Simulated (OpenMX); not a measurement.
System: CsCl-type CsI, space group Pm-3m (No. 221), 2 atoms in the cell.

Space group Pm-3m (No. 221). a = 4.567 Å, b = 4.567 Å, c = 4.567 Å, α = 90.00°, β = 90.00°, γ = 90.00°
```csv
atom,site,symmetry,x,y,z
Cs,1a,m-3m,0.0000,0.0000,0.0000
I,1b,m-3m,0.5000,0.5000,0.5000
```

OpenMX; LDA, OpenMX 2013 LDA set, Cs12.0-s3p2d2, I7.0-s3p2d2f1, grid cutoff 300 Ry, no spin polarisation, no spin-orbit coupling, 7×7×7 k mesh, Fermi-Dirac smearing of 0.05 eV.

What does the calculation give for the electronic structure?

There is a gap; over the k points computed it is 3.67 eV (indirect; the smallest direct gap on the k mesh is 3.76 eV). Within the window shown, the tallest peak of the filled states lies 7.2 eV under the valence-band top, at about 8.7 states per eV and cell.

The basis of atomic orbitals isn't converged, which shifts gaps and empty levels. Spin-orbit coupling is left out, which matters for Cs and I. LDA, GGA and most meta-GGA functionals understate gaps.

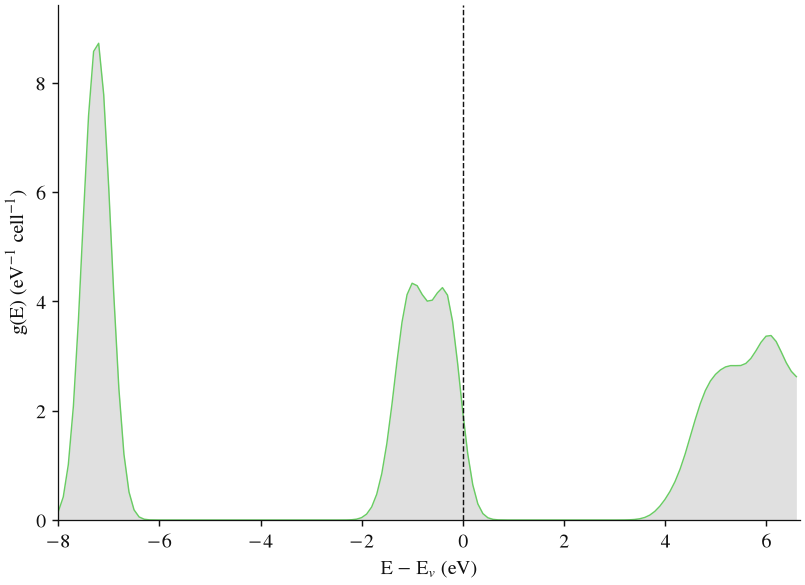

Density of states. Energies are counted from the top of the valence band. The DOS curve is built from the levels of the k mesh with Gaussians 0.55 eV wide, which also blur the band edges; ripples of that width can come from the mesh.

The LDA band structure behind this (2 atoms in its input) needed 2.6 min (wall time) on one thread of Arm Neoverse V2. The command was `openmx CsI.dat -nt 1 > CsI.std`. The host was shared with other jobs.
